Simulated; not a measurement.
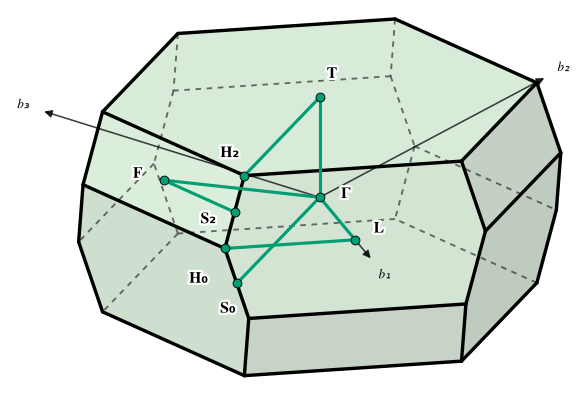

The figure shows the first Brillouin zone with its special points and a band path. Crystal: SiGe, the input geometry of an electronic-structure calculation (not necessarily at equilibrium); the starting structure was generated, so it need not be a known form of this composition. The drawing is computed from the coordinates (standard cell, symmetry found to 0.002 Å).

Labels and path follow the convention of Hinuma et al. (2017), as computed by seekpath; the arrows show the directions of the reciprocal primitive vectors b₁, b₂, b₃.

**Name the Bravais lattice of the crystal.**

A rhombohedral lattice (hR; extended symbol hR1). The zone is a truncated octahedron in its combinatorial type: 14 faces (6 with 4 edges, 8 with 6 edges), 36 edges, 24 vertices.

**In which order does the conventional band path visit the special points?**

Γ–T–H₂ | H₀–L–Γ–S₀ | S₂–F–Γ

The calculation behind this (4 atoms in its input) took 45 s (wall time) on one NVIDIA H100 GPU, with 2 threads of AMD EPYC 7R13 (Zen 3). The host was shared, so the time is rough. The program was a development build.
